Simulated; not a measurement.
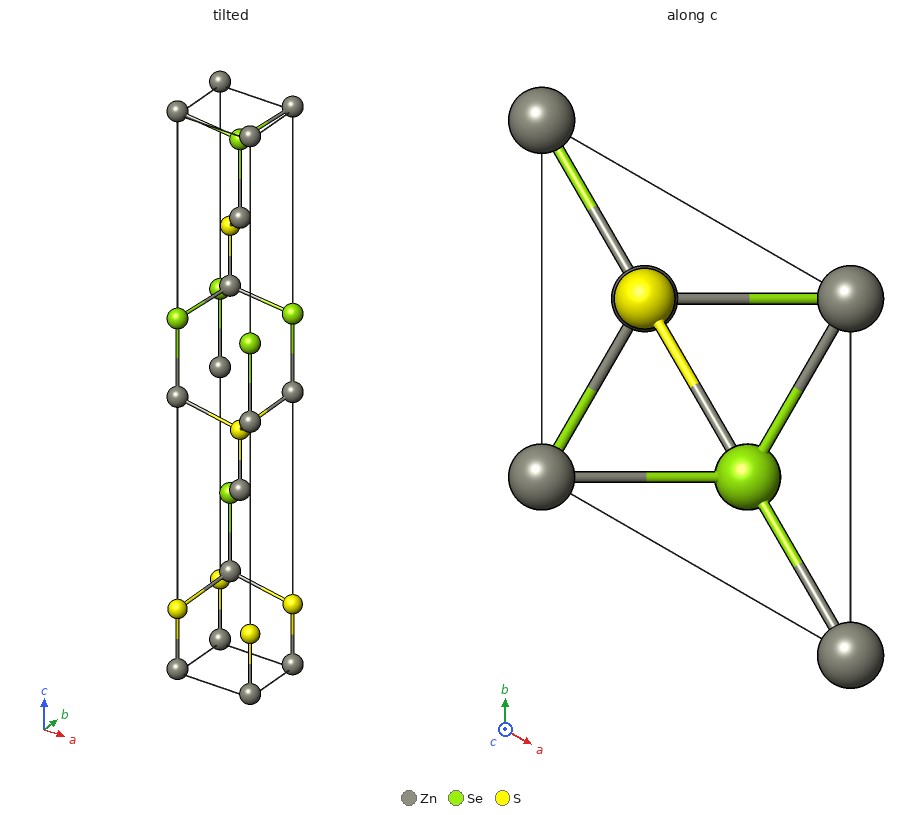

Drawn in the ball-and-stick manner and seen slightly off an axis and along the c axis. The frame is the conventional unit cell; atoms at its boundary are shown with their periodic copies.

What composition does the cell have?

Answer. Zn$_{2}$SeS. The cell holds 6 Zn, 3 Se, 3 S, counting shared atoms by their share.

Lattice type?

Answer. Rhombohedral (trigonal R) lattice; the crystal system is trigonal.

What space-group symmetry does the structure have?

Answer. R3m (No. 160), with Zn on 3a, Zn on 3a, Se on 3a and S on 3a.

What does the coordination shell of S look like?

Answer. Four Zn in a distorted tetrahedral arrangement.

What is Se bonded to?

Answer. Four Zn in a distorted tetrahedral arrangement.

What extended units do the bonds make?

Answer. The bonds build a three-dimensional framework.

The structure was taken from a structure listed in the Materials Project. The cell was then strained or its atoms displaced on purpose. It was run through an electronic-structure code as a DFT input.

At this level of theory the cell isn't at rest (compressed, at 14 GPa and force components up to 5.0 eV/Å), so its distances can differ from those at equilibrium, the more so the softer the solid.

Timing: the r2SCAN single point behind this (4 atoms in its input) took 27 s of wall time on one thread (processor not recorded). Command: `dft run input.yaml --threads 1 --pin off --max-ram 1331MiB --backend cpu --events-out ev --progress --plain --runs-dir out`. The program was a development build.
